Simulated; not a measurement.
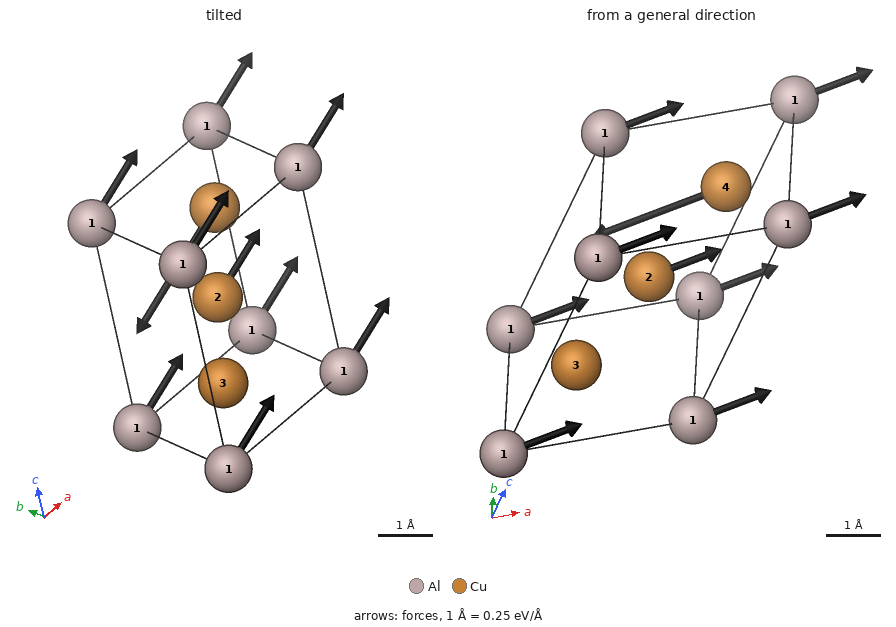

This spheres-only model is shown slightly off an axis and from a general direction. One simulation cell is framed, with atoms on its boundary repeated. The arrows are the computed forces on the atoms.

System: AlCu3. Computational set-up: DFT PBE, scalar-relativistic, plane waves, PAW, a 420 eV plane-wave basis, k-grid 12×12×12, Gaussian smearing of 0.1 eV, no spin polarisation.

**Is the structure at a minimum of the energy?**

No. The atoms still feel forces of up to about 0.59 eV/Å, far above a usual threshold of 0.01 to 0.03 eV/Å.

**Where does the largest force act?**

Cu4, about 0.59 eV/Å.

The structure was taken from a structure listed in the Materials Project. The cell was then strained or its atoms displaced on purpose. It was run through an electronic-structure code as a DFT input.

Run time: the PBE single point behind this (4 atoms in its input) took 25 s (wall time) on one thread (processor not recorded). The program was a development build.
